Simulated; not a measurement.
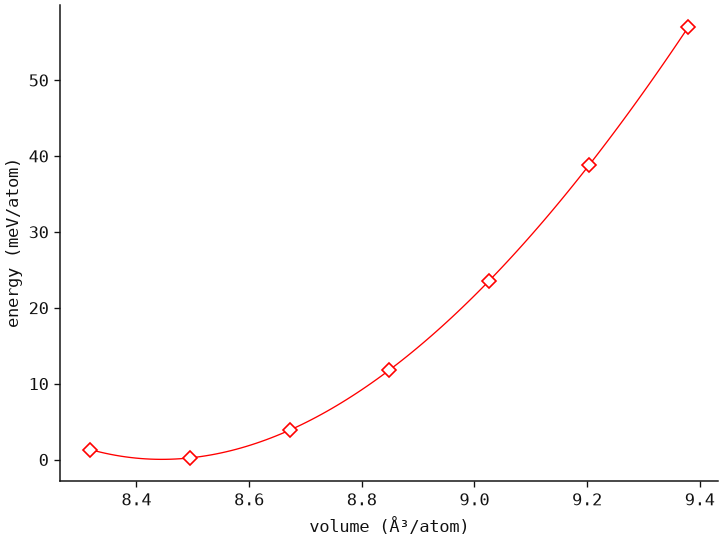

Plotted: energy against volume for BeCo, space group Pm-3m (No. 221).

Cell as given: a = 2.606 Å, b = 2.606 Å, c = 2.606 Å, α = 90.00°, β = 90.00°, γ = 90.00°; 2 atoms.

Method: all-electron LAPW DFT, collinear spins; energies at scaled volumes of the given cell, shape and fractions fixed, counted from the fit's minimum, third-order Birch-Murnaghan fit. Level: PBEsol, collinear spin.

```
         setting                                   value
          k mesh                                10×10×10
     occupations                             Fermi–Dirac
  smearing width                                 0.05 eV
      potentials  all electron LAPW, scalar relativistic
program settings              basis error eV/atom 0.0005
```

What equilibrium volume and bulk modulus follow from the curve?

A third-order Birch–Murnaghan fit gives V0 = 8.45 Å³/atom, B0 = 212 GPa and B′ = 4.2.

The computed values:

```tsv
volume (Å³/atom)	energy (meV/atom)
8.3180	1.29
8.4950	0.20
8.6720	3.86
8.8490	11.79
9.0260	23.56
9.2029	38.76
9.3799	57.05
```

The PBEsol equation of state behind this (2 atoms in its input) took 75 s (wall time) on 2 threads of Arm Neoverse V2. The host was shared, so the time is rough. The program was a development build.
